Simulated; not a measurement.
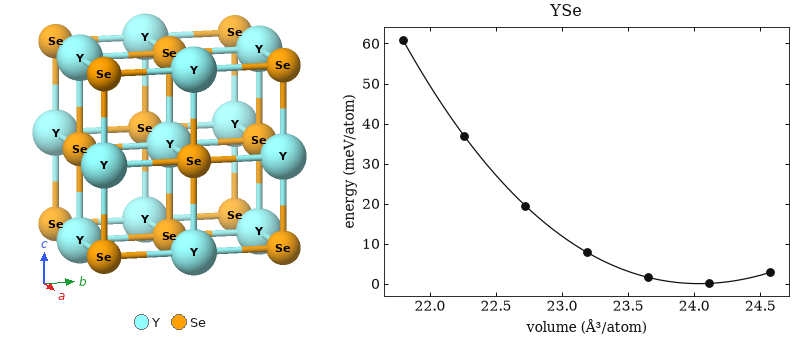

The plot gives the computed energy against volume for YSe, space group Fm-3m (No. 225). The conventional cell is drawn beside the plot.

The given structure:
```
Y Se
1.0
     0.00000    2.85150    2.85150
     2.85150    0.00000    2.85150
     2.85150    2.85150    0.00000
Y Se
1 1
Cartesian
  2.8515 2.8515 2.8515
  0.0000 0.0000 0.0000
```

Method: all-electron LAPW DFT, no spin polarisation; energies at scaled volumes of the given cell, shape and fractions fixed, counted from the fit's minimum, third-order Birch-Murnaghan fit. Level: PBE.

```json
{"setting": "k mesh", "value": "8×8×8"}
{"setting": "occupations", "value": "Fermi–Dirac"}
{"setting": "smearing width", "value": "0.05 eV"}
{"setting": "potentials", "value": "all electron LAPW, scalar relativistic"}
{"setting": "program settings", "value": "basis error eV/atom 0.0005"}
```

This calculation gives: equilibrium volume 24.04 Å³/atom and bulk modulus 78.3 GPa.

Now Se is replaced by Sb on all its sites, which gives YSb in the same structure. How do these quantities change?

The equilibrium volume rises from 24.04 to 29.87 Å³/atom (+24 %) and the bulk modulus falls from 78.3 to 60.4 GPa (−23 %).

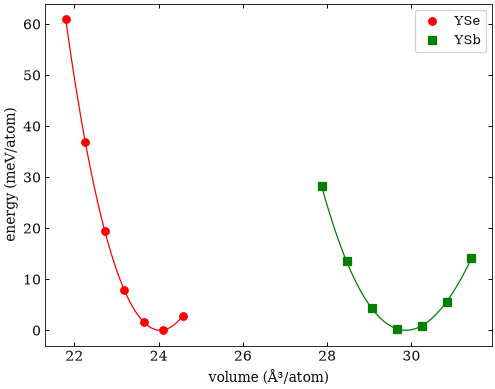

The two results together.

V0 and the bulk modulus come from third-order Birch–Murnaghan fits.

Timing: of two timed runs behind this (PBE equation of state; inputs of 2 atoms), the shorter took 50 s of wall time and the longer 61 s, on one thread of Intel Xeon Platinum 8375C (Ice Lake) or Intel Xeon Platinum 8488C (Sapphire Rapids). The hosts were shared, and the program was a development build.
